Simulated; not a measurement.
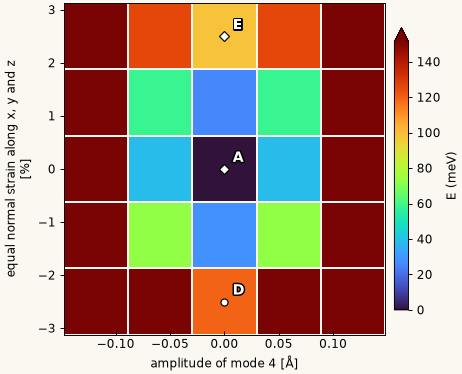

SnO2 (R-3m, No. 166; 3 atoms in the cell). 
- The energy is mapped over a normal mode and a strain (zone-centre modes of the 3-atom cell of this scan) (x along [1 0 0], y along [1 2 0], z along [0 0 1] of the conventional cell).
- The first coordinate is: amplitude of mode 4 (381 cm⁻¹), largest displacement in the unstrained cell; the second: equal normal strain along x, y and z.
- Nothing is relaxed (the pattern is fixed in fractional coordinates).
- The grid has 5 × 5 points; 15 points were computed and 10 follow by symmetry.
- Points are written as (first, second).
- Energies are in meV per cell, from the lowest grid point.
- Theory: DFT PBE, scalar-relativistic, plane waves, PAW. Settings: cutoff 520 eV, k-mesh 12×12×12, gaussian smearing 0.05 eV, no spin polarisation.

Drawn: one coloured cell a grid point, one colour for all values above the top of the scale, lettered points.

Question: Is E the lowest point of the computed grid?

Answer: No. E lies 99 meV above the lowest grid point, which is at (0.000 Å, 0.00 %).

Question: Rank the lettered points by energy, lowest first.

Answer: A (0 meV), E (99 meV), D (119 meV).

PAW datasets: the set soft_1.

The run behind this (3 atoms in its input) took 9.4 min of wall time on one thread of Arm Neoverse V1. Command: `dft run input.yaml --threads 1 --pin off --max-ram 2048MiB --backend cpu --events-out ev --progress --plain --runs-dir out`. The host was shared, so the time is rough. The program was a development build.
